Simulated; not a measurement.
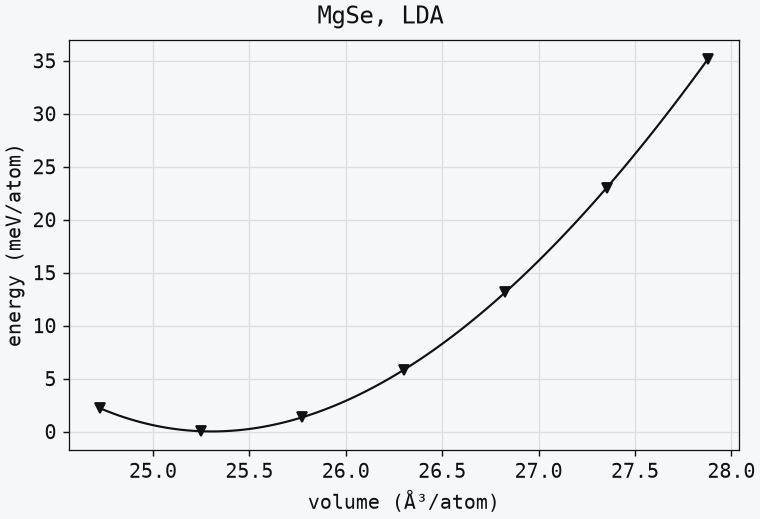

The picture above shows the energy against volume for MgSe, space group P6_3mc (No. 186).

Starting cell:
```cif
data_structure
_symmetry_space_group_name_H-M 'P 1'
_symmetry_Int_Tables_number 1
_cell_length_a 4.2215
_cell_length_b 4.2215
_cell_length_c 6.8167
_cell_angle_alpha 90.000
_cell_angle_beta 90.000
_cell_angle_gamma 120.000
_cell_volume 105.20
loop_
_atom_site_label
_atom_site_type_symbol
_atom_site_fract_x
_atom_site_fract_y
_atom_site_fract_z
_atom_site_occupancy
Se1 Se 0.33333 0.66667 0.37669 1
Se2 Se 0.66667 0.33333 0.87669 1
Mg1 Mg 0.33333 0.66667 0.99831 1
Mg2 Mg 0.66667 0.33333 0.49831 1
```

How it was computed, with an electronic-structure code: plane-wave DFT, no spin polarisation; energies at scaled volumes of the given cell, shape and fractions fixed, counted from the fit's minimum, third-order Birch-Murnaghan fit. Level: LDA.

- k mesh: 7×7×4
- occupations: Fermi–Dirac
- smearing width: 0.05 eV
- potentials: built-in PAW
- wave cutoff: 420 eV
- density cutoff: 1680 eV

From this curve and the settings, what does the calculation give for the pressure at the same points?

The pressure falls from 1.24 GPa at volume 24.72 Å³/atom to −4.03 GPa at 27.88 Å³/atom, and changes sign near 25.31 Å³/atom.

| volume (Å³/atom) | pressure (GPa) |
| --- | --- |
| 24.72 | 1.24 |
| 25.25 | 0.11 |
| 25.77 | −0.90 |
| 26.30 | −1.81 |
| 26.83 | −2.63 |
| 27.35 | −3.37 |
| 27.88 | −4.03 |

Limits of the calculation: the atomic fractions, and in a volume scan the shape, are frozen while scaling, which makes layered, chain and framework solids too stiff.

Run time: a run of the LDA equation of state behind this (4 atoms in its input) took 32 s of wall time on one thread of Intel Xeon at 2.3 GHz. The host was shared, and the program was a development build.
